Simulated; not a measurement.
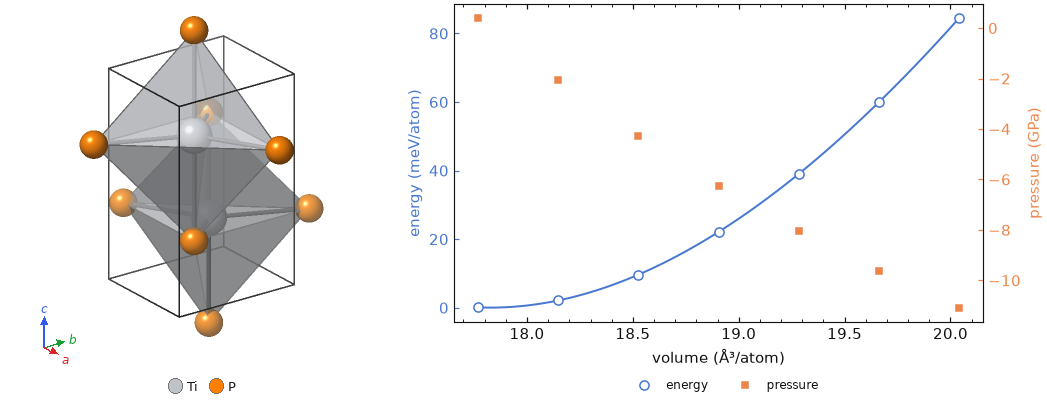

Method: plane-wave DFT, no spin polarisation; energies at scaled volumes of the given cell, shape and fractions fixed, counted from the fit's minimum, third-order Birch-Murnaghan fit. Level: LDA.

- k mesh: 7×7×6
- occupations: Fermi–Dirac
- smearing width: 0.05 eV
- potentials: built-in PAW
- wave cutoff: 420 eV
- density cutoff: 1680 eV

Cell as given: a = 4.234 Å, b = 4.234 Å, c = 4.871 Å, α = 90.00°, β = 90.00°, γ = 120.00°; 4 atoms.

**Figure.** Energy and pressure against volume for TiP, space group P6_3/mmc (No. 194). The conventional cell is drawn beside the plot.

A third-order Birch–Murnaghan fit gives V0 = 17.83 Å³/atom, B0 = 120 GPa and B′ = 4.0. The energy rises from 0.07 meV/atom at volume 17.77 Å³/atom to 84.37 meV/atom at 20.04 Å³/atom. The pressure falls from 0.38 GPa at volume 17.77 Å³/atom to −11.08 GPa at 20.04 Å³/atom, and changes sign near 17.83 Å³/atom.

Caveats: the fit and the printed pressures may not fully agree, or the minimum may lie near the end of the range; the atomic fractions, and in a volume scan the shape, are frozen while scaling, which makes layered, chain and framework solids too stiff.

The LDA equation of state behind this (4 atoms in its input) needed 13 s of wall time on 2 threads of Arm Neoverse V2. The host was shared with other jobs. The program was a development build.
